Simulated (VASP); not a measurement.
System: layered hexagonal BN, space group P6_3/mmc (No. 194), 4 atoms in the cell; a = 2.507 Å, c = 6.574 Å (hexagonal axes). Starting point: PBE, VASP PAW PBE potentials, release 64 (B_GW, N_GW), no spin polarisation, no spin-orbit coupling, 6×6×2 k mesh, 500 eV cutoff, Gaussian smearing of 0.01 eV (VASP 6.6.1). Many-body step: G0W0 with GW iterations 1, cutoff of the response function 150 eV, frequency points 48 and empty bands 134.

In PBE the smallest gap over these k points is 4.27 eV, with direct gaps of 4.65 eV at H, 4.67 eV at M and 4.98 eV at K.

Question: What does G0W0 give?

Answer: Over the k points that were corrected, the smallest gap goes from 4.27 eV in PBE (H to M) to 5.78 eV in G0W0 (H to M), a change of +1.51 eV (+35 %). Counted from the valence top, the lowest empty level moves by +1.63 eV at H, +1.51 eV at M and +1.70 eV at K; over the 14 points that were corrected the shifts run from +1.13 to +1.88 eV: a spread of 0.75 eV on a mean of 1.56 eV, so one scissor shift doesn't describe this level. The top filled level also moves against the valence top, by −0.34 eV at (0.17, 0.17, 0.50). Down to 7.2 eV under the top, the filled levels drop by about 0.10 eV more for each eV of depth, so the valence band is stretched by about 10 %.

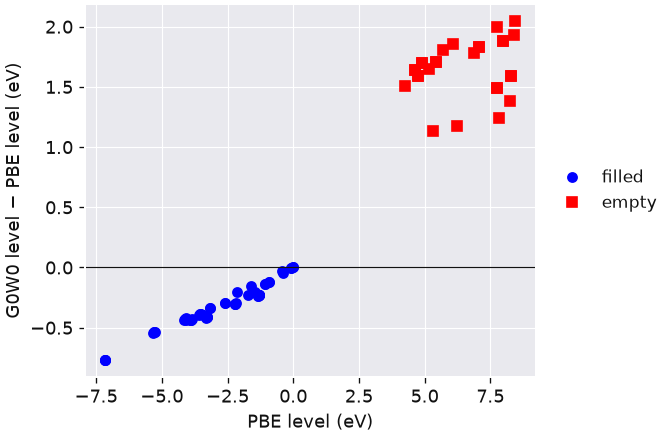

Change of each level from PBE to G0W0 against its PBE energy, both sets counted from their own valence top. Levels over 8 eV under the top or 5 eV above the conduction bottom aren't drawn.

| k point | PBE direct gap (eV) | G0W0 direct gap (eV) |
| --- | --- | --- |
| H | 4.65 | 6.28 |
| M | 4.67 | 6.22 |
| K | 4.98 | 6.68 |

The k mesh is coarse (spacing up to 0.48 Å⁻¹), so the values aren't converged. Bands, screening cutoff and mesh are small and nothing is extrapolated, so the quasiparticle values aren't converged.

Timing: the VASP run behind this (4 atoms in its input) needed 45 s of wall time on 4 MPI ranks of Intel Xeon 6975P-C (Granite Rapids). The command was `mpirun -np 4 vasp_std > vasp.out`. The host was shared, so the time is rough.
